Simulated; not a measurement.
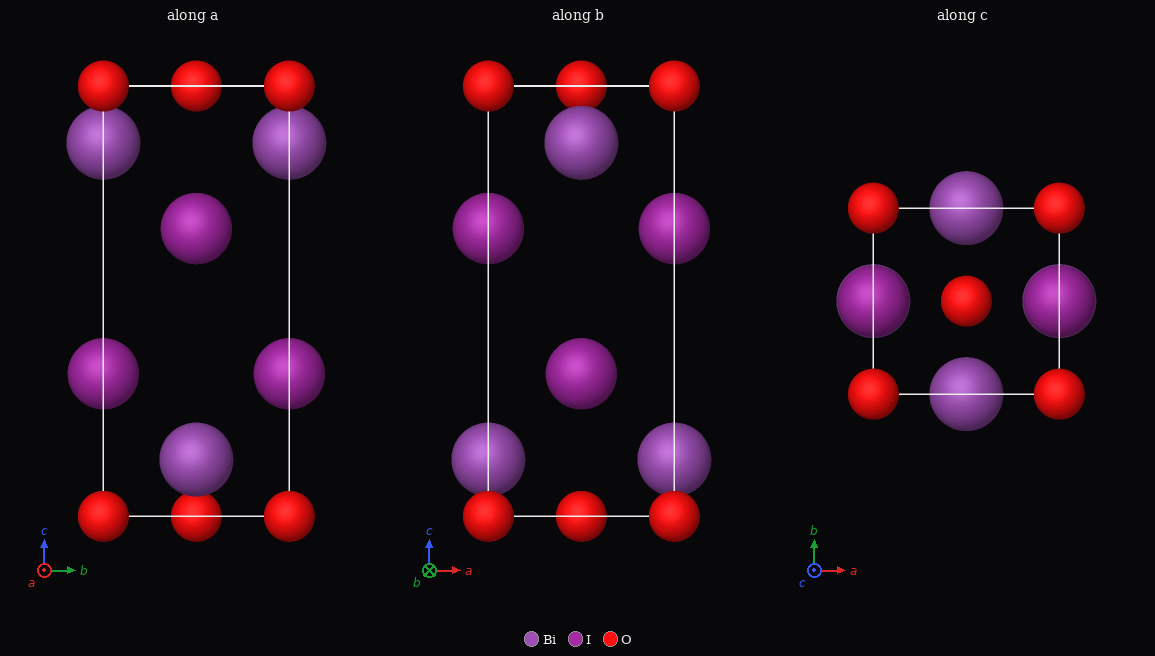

A spheres-only rendering, viewed along the a axis, along the b axis and along the c axis. Lines trace the edges of the conventional unit cell.

Unit-cell dimensions: a = 3.99 Å, b = 3.99 Å, c = 9.23 Å, α = 90.00°, β = 90.00°, γ = 90.00°.

The composition is BiIO.

Q: What is the Hermann-Mauguin symbol of the space group?

A: P4/nmm (No. 129), with Bi on 2c, I on 2c and O on 2a.

Q: Give the prototype.

A: PbFCl type.

The model was built from a structure as deposited in the Crystallography Open Database. Earlier steps of the study may have refined or changed the cell and positions. A calculation with the program used it as input.
